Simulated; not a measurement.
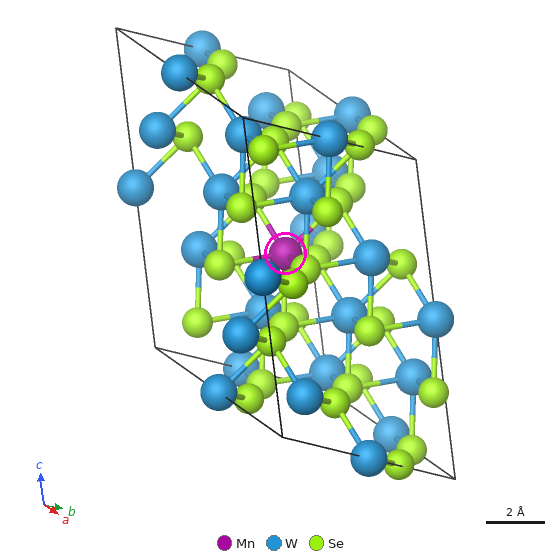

The crystal in a ball-and-stick representation, seen slightly off an axis. The wireframe shows the supercell. The host is WSe₂, in a cell of 48 sites, and the cell is neutral. A ring marks the defect's site.

> Describe the defect.

Manganese on a tungsten site (a substitutional impurity). It is bonded to six Se in a trigonal prismatic arrangement at about 2.5 Å. Some metal-metal contacts may not be counted.

Origin of the cell: a structure listed in the Materials Project, repeated into a supercell with a point defect put in. Earlier steps of the study, as a rule a relaxation of our own, may have changed the cell and positions, so they can lie some per cent off the listed ones. It was set up as input for a calculation with the program.

The PBE+D3(BJ) relaxation behind this was stopped at its time limit after 18 min of wall time on 4 threads of Intel Xeon 6975P-C (Granite Rapids). Shared machine; development build.
